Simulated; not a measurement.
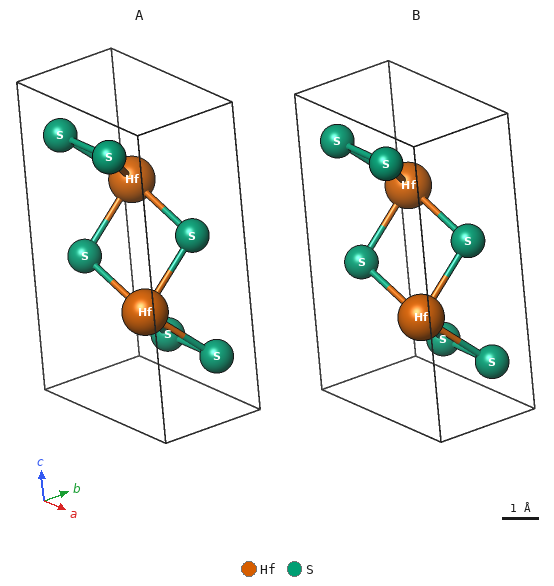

Two geometries of solid HfS3 (set up in P2_1/m): one is the relaxed structure, the other was perturbed away from it. The picture is a ball-and-stick view of the cell of the calculation, seen from a free direction.

Method: DFT r2SCAN, scalar-relativistic, plane waves, PAW. Set-up: plane-wave cutoff 500 eV; k-point mesh 6 × 8 × 4; occupations gaussian; smearing width 0.02 eV; no spin polarisation.

### Which is the distorted one, and what does the distortion cost?

Structure B is the perturbed one. The volume is changed by −6.0 %. The cell's shape and the atoms are relaxed at that volume. It costs 7.9 meV per atom. The pressure goes from 0.0 to 2.3 GPa. Cell: a 5.143 → 5.070 Å (−1.4 %), b 3.609 → 3.583 Å (−0.7 %), c 9.226 → 8.858 Å (−4.0 %). Volume −6.0 %. The largest moves relative to the cell, 0.12 Å, are those of S atoms. Largest moves by element: S 0.12 Å, Hf 0.05 Å. Some distances before and after: Hf–S 2.727 → 2.688 to 2.693 Å, Hf–S 2.598 → 2.580 to 2.589 Å, Hf–S 2.586 → 2.577 Å. The space group stays P2_1/m (No. 11).

One of the runs behind this, the r2SCAN cell relaxation (8 atoms in its input), took 2.8 min of wall time on 2 threads of Arm Neoverse V2, with a peak memory of 1.2 GiB. Launch command: `dft run input.yaml --threads 2 --pin off --max-ram 5120MiB --backend cpu --events-out ev --progress --plain --runs-dir out`. The host was shared, and the program was a development build.
